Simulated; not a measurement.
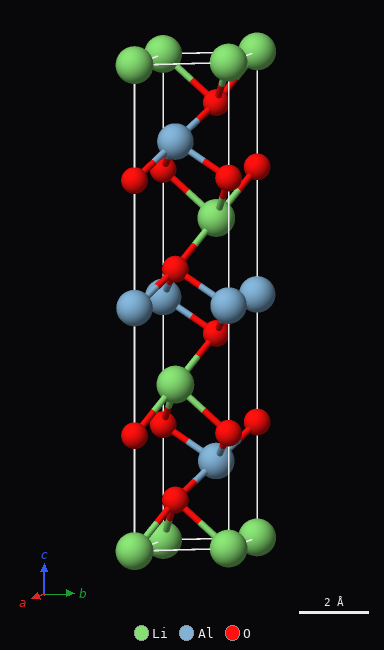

Ball-and-stick representation of a periodic structure, projected slightly off an axis. One conventional unit cell is framed, with atoms on its boundary repeated. Cell: a = 2.82 Å, b = 2.82 Å, c = 14.33 Å, α = 90.00°, β = 90.00°, γ = 120.00°.

Shown is a structure as deposited in the Crystallography Open Database, scaled to 102.5 % of the listed volume, as it stood before any relaxation. It was the input of a calculation with the program.

Q: State composition, symmetry and coordination.

A: It has the composition LiAlO₂. The lattice is rhombohedral (trigonal R) and the space group R-3m (No. 166). It belongs to the family called α-NaFeO₂ type. One cell contains 3 Li, 3 Al, 6 O, 12 atoms in all. Around each Li lie six O in a distorted octahedral arrangement at about 2.1 Å. Al is surrounded by six O in a distorted octahedral arrangement at about 1.9 Å. Each O is bonded to three Li and three Al in a distorted octahedral arrangement (about 2.1 Å to Li, 1.9 Å to Al). With all bonds counted the structure is a three-dimensional framework. Leaving out the bonds to Li, what remains is AlO2 layers parallel to (001).

Method: DFT, PAW plane waves, PBE; an energy cutoff of 420 eV, k-points about 0.26 Å⁻¹ apart, Gaussian smearing of 0.13 eV, no spin polarisation.

Q: Is the electronic structure metallic or gapped?

A: An insulator at this level, with a gap of 6.21 eV on the k-mesh.

Q: What does a Bader analysis give?

A: Li +0.89 e; Al +2.54 e; O -1.71 e.

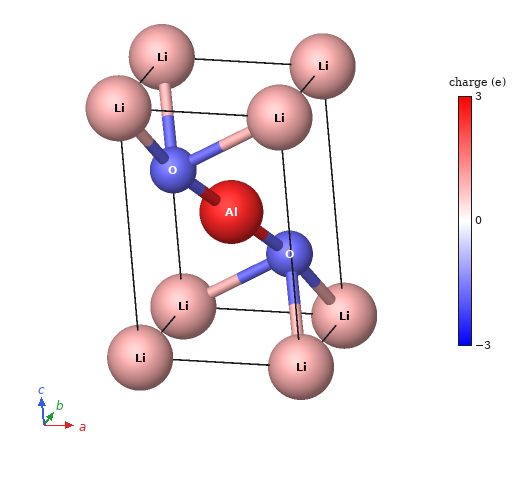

The atoms coloured by those charges. The run's cell of 4 atoms is drawn, so axes and origin can differ from the first picture.

Q: Is this an equilibrium geometry for the method given?

A: No. The largest force is 0.32 eV/Å, on O. The pressure is 1.6 GPa, so the cell would expand. The stress isn't hydrostatic: its largest component is 2.4 GPa in size.

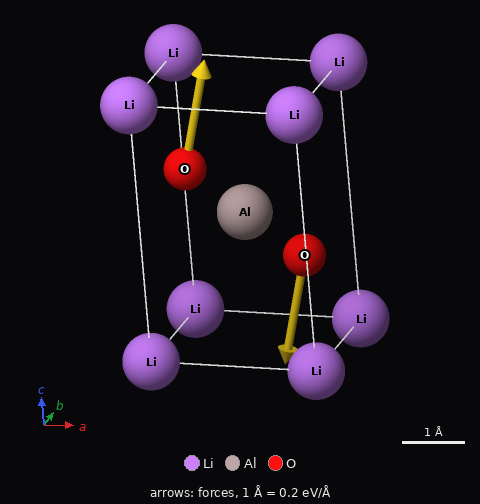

The forces as arrows. The run's cell of 4 atoms is drawn, so axes and origin can differ from the first picture.

Run time: the run behind this (4 atoms in its input) took 31 s on one thread (processor not recorded). The program was a development build.
